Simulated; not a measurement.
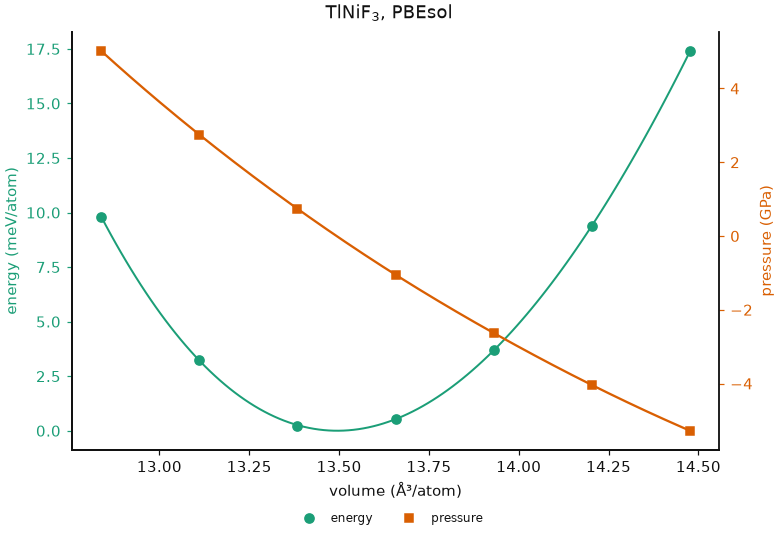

Plotted: energy and pressure against volume for TlNiF₃, space group Pm-3m (No. 221).

Cell as given: a = 4.087 Å, b = 4.087 Å, c = 4.087 Å, α = 90.00°, β = 90.00°, γ = 90.00°; 5 atoms.

Method: plane-wave DFT, collinear spins; energies at scaled volumes of the given cell, shape and fractions fixed, counted from the fit's minimum, third-order Birch-Murnaghan fit. Level: PBEsol, collinear spin, no spin-orbit coupling.

```
       setting        value
        k mesh        7×7×7
   occupations  Fermi–Dirac
smearing width      0.05 eV
    potentials   built-in PAW
   wave cutoff       420 eV
density cutoff      1680 eV
```

Question: Give the fitted equation-of-state parameters.

Answer: A third-order Birch–Murnaghan fit gives V0 = 13.49 Å³/atom, B0 = 89.3 GPa and B′ = 4.8.

Question: Read off the course of the pressure.

Answer: It falls from 5.02 GPa at volume 12.84 Å³/atom to −5.28 GPa at 14.48 Å³/atom, and changes sign near 13.50 Å³/atom.

Note: spin-orbit coupling left out, heavy elements.

The computed values:

```tsv
volume (Å³/atom)	energy (meV/atom)	pressure (GPa)
12.84	9.80	5.02
13.11	3.22	2.75
13.38	0.24	0.74
13.66	0.55	-1.05
13.93	3.70	-2.63
14.20	9.38	-4.04
14.48	17.41	-5.28
```

A run of the PBEsol equation of state behind this (5 atoms in its input) needed 43 s on one thread of Intel Xeon at 2.3 GHz. The host was shared, so the time is rough. The program was a development build.
